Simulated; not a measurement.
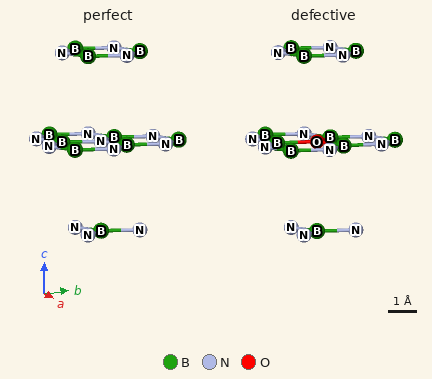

Left: perfect BN. Right: the same region with one point defect, after relaxing the atoms in a supercell of 48 sites. A ball-and-stick model of the atoms within 3.8 Å of one point, seen slightly off an axis.

These are results of an electronic-structure code, DFT PBE+D3(BJ), scalar-relativistic, plane waves, PAW, not measurements. Set-up: plane-wave cutoff 420 eV; k-point mesh 2 × 2 × 2; occupations gaussian; smearing width 0.01 eV; mesh shifted by (0.5, 0.5, 0.5); collinear spin. The cell is small and the k-mesh coarse, so the numbers are rough. The axes drawn are those of the host's conventional cell.

### What kind of defect was made?

A nitrogen atom is replaced by oxygen.

The charge state of the cell is 0.

### What does the relaxation do around it?

In the host the N atom has 3 B at 1.45 Å; the O atom ends with 3 B at 1.48 to 1.49 Å. Of the host's atoms, a boron atom moves furthest from its site, by 0.05 Å. Relaxing the atoms from the host's sites lowers the energy by 0.18 eV. At a tolerance of 0.02 Å the relaxed supercell has space group Cm.

Wall time of the runs with 48 atoms in the input, where recorded: PBE+D3(BJ) single point, 15 s; PBE+D3(BJ) relaxation, 2.8 min. They ran on 4 threads of Arm Neoverse V1. This isn't a like-for-like benchmark. The machines were shared, so the times are rough. The program was a development build.
